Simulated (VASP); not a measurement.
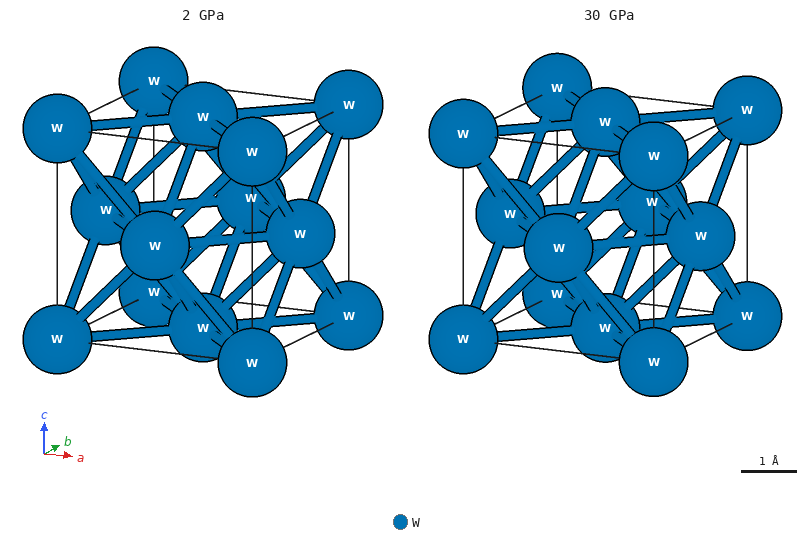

Crystalline W (set up in Fm-3m), relaxed (cell and atoms) at several target pressures. The picture shows the first and the last member. A ball-and-stick model of the conventional cell (4 times the calculation's cell), seen slightly off an axis. Lengths and directions refer to the drawn axes.

Computed with VASP 6.6.1: LDA, VASP PAW LDA potentials, recommended. (plane-wave cutoff 600 eV; k-point mesh 11 × 11 × 11; occupations fermi-dirac; smearing width 0.05 eV; no spin polarisation)

| pressure (GPa) | volume (Å³/atom) | a (Å) |
| --- | --- | --- |
| 2 | 15.716 | 3.976 |
| 5 | ? | ? |
| 10 | 15.350 | 3.945 |
| 20 | 14.942 | 3.910 |
| 30 | 14.584 | 3.878 |

> Fill in the missing row.

A parabola through three neighbouring rows (2, 10, 20) gives, with Lagrange weights, (0.5208)(15.716) + (0.5625)(15.350) + (−0.0833)(14.942) = 15.575 Å³/atom. The calculation gives 15.574 Å³/atom (a = 3.964 Å). The estimate is 0.001 Å³/atom too high. From the first member to the last: W–W 2.812 → 2.742 Å.

The whole series:

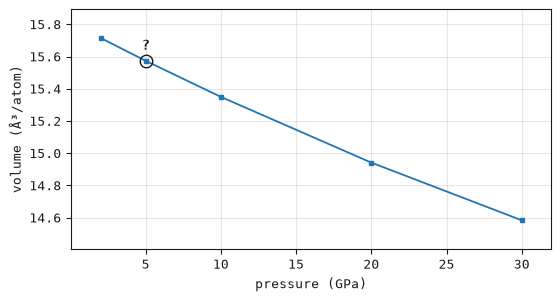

Timing: 5 timed runs behind this (LDA cell relaxation) took 22 to 42 s of wall time each (median 24 s), on one MPI rank of Intel Xeon Platinum 8488C (Sapphire Rapids). Launch command: `mpirun -np 1 vasp_std > vasp.out`. The hosts were shared, so the times are rough.
